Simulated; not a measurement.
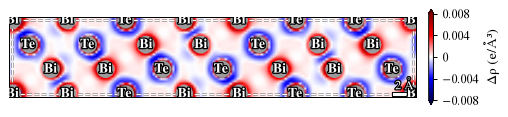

Bi$_{4}$Te$_{3}$: difference of two self-consistent densities at the same geometry, ρ(LDA) − ρ(PBE), on the (110) plane of the conventional cell. Grey discs cover the cores, where the PAW densities can't be compared. Cores are masked to 0.9 Å (Bi) and 0.9 Å (Te).

Space group R-3m; not relaxed (largest force 0.4 eV/Å). Spin-orbit coupling, left out here, splits and shifts the levels of such heavy elements, by tenths of an eV up to several eV.

Both runs: unnamed code, scalar-relativistic, plane waves and PAW, same cutoff, k-points and PAW files (made with PBE).

**How does the change of level move the electrons?**

Against PBE, and outside the masked cores, the largest gain lies at the edge of the masked core of Te, and the largest loss, 0.005 e/Å³, lies 1.4 Å from a tellurium nucleus and 1.7 Å from a bismuth one. Bader charges are Bi +0.09 to +0.63 and Te −0.58 to −0.43 e with PBE and Bi +0.08 to +0.57 and Te −0.54 to −0.39 e with LDA. At this volume the pressure is 1 GPa with PBE and −3 GPa with LDA.

Of two timed runs behind this (inputs of 7 atoms), the shorter took 2.4 min of wall time and the longer 3.1 min, on 2 threads of Arm Neoverse N1. Launch command: `dft run input.yaml --threads 2 --pin off --max-ram 4096MiB --backend cpu --events-out ev --progress --plain --runs-dir out`. The hosts were shared with other jobs. The program was a development build.
